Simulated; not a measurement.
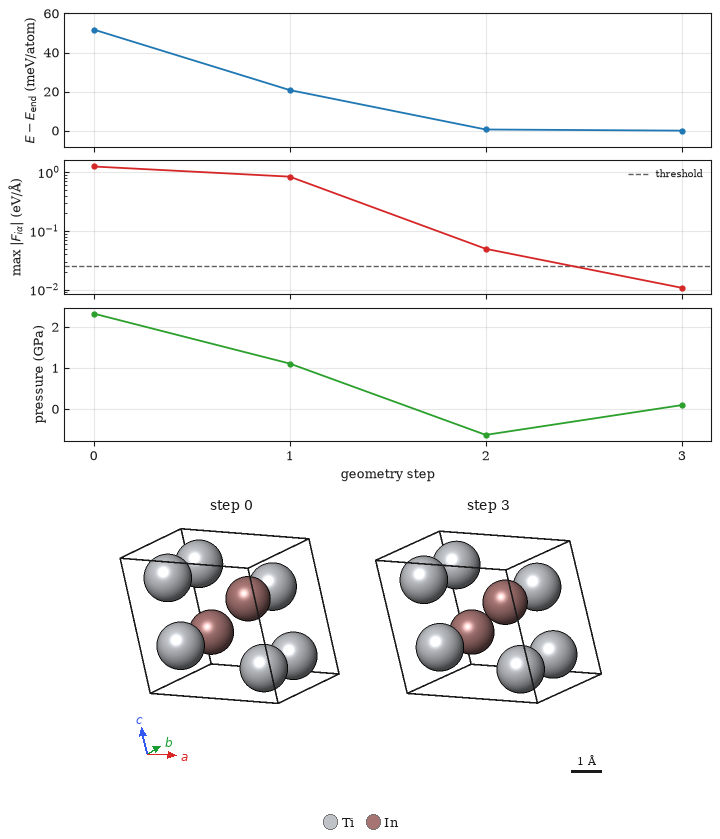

First and last geometry of a relaxation of a crystal of Ti₃In (set up in P1) (coarse preliminary run), with the history of the run. The picture is a spheres-only view of the cell of the calculation, seen slightly off an axis.

Computed with an electronic-structure code, DFT PBE, scalar-relativistic, plane waves, PAW.

The input:
```yaml
crystal:
  lattice:
    - [-0.0666497598, -0.0053953259, 4.7291662009]
    - [5.8506523848, 0.0179737963, -0.0823558332]
    - [-2.9097604282, 5.199194756, 0.0354043512]
  atoms:
    - { symbol: Ti, position: [0.2394272287, 0.1626379743, 0.3347103144] }
    - { symbol: Ti, position: [0.2583627359, 0.6691828565, 0.8321926109] }
    - { symbol: Ti, position: [0.2541881343, 0.1679711099, 0.8365796479] }
    - { symbol: Ti, position: [0.726981985, 0.8129558202, 0.6668320281] }
    - { symbol: Ti, position: [0.7653707637, 0.3422316878, 0.1697114012] }
    - { symbol: Ti, position: [0.7610938184, 0.8267410973, 0.1544050497] }
    - { symbol: In, position: [0.7614260045, 0.344446831, 0.6816433338] }
    - { symbol: In, position: [0.2331493294, 0.673832623, 0.323925614] }
basis:
  ecutwfc: 420
kpoints:
  mp_grid: { grid: [4, 6, 6] }
hamiltonian:
  xc: pbe
scf:
  occupations: { method: gaussian, width: 0.2 }
  lower_state_search: "off"
output:
  forces: true
  stress: true
  eigenvalues: true
relax:
  adjacent_minimum: "off"
  f_tol: 0.025
  max_steps: 60
  cell: { stress_tol: 0.25 }
```

Command:
```bash
dft run input.yaml --threads 1 --pin off --max-ram 2560MiB --backend cpu --events-out ev --progress --plain --runs-dir out
```

> Read the history and describe the run.

The run was cut off at its time limit before it had confirmed the relaxation, so the last structure need not be the relaxed one. The energy falls by 51.8 meV per atom in 3 geometry steps. Largest force component: 1.3 eV/Å at the start, 0.011 eV/Å at the end. The pressure goes from 2.33 to 0.09 GPa. The atom that moves furthest relative to the cell is Ti4 (0.17 Å roughly along [1 1 0]). By element the largest moves are Ti 0.17 Å, In 0.12 Å. The volume changes by +1.0 %, with a 4.730 → 4.790 Å (+1.3 %), b 5.851 → 5.920 Å (+1.2 %), c 5.958 → 5.924 Å (−0.6 %), α 119.1° → 120.0°, β 89.3° → 90.0°, γ 91.6° → 90.0°. Near-neighbour distances that change, for instance: Ti2–Ti4 2.691 → 2.927 Å, Ti5–In8 2.753 → 2.958 Å, Ti4–Ti5 3.093 → 2.919 Å, Ti6–In7 3.131 → 2.963 Å. The space group (tolerance 0.01 Å) goes from P1 (No. 1) to P6_3/mmc (No. 194).

| step | E − E(0), meV/atom | largest force component, eV/Å | pressure, GPa | volume, Å³/atom |
| --- | --- | --- | --- | --- |
| 0 | 0.00 | 1.2508 | 2.33 | 18.009 |
| 1 | -31.00 | 0.8401 | 1.11 | 18.115 |
| 2 | -51.20 | 0.0496 | -0.63 | 18.310 |
| 3 | -51.79 | 0.0107 | 0.09 | 18.191 |
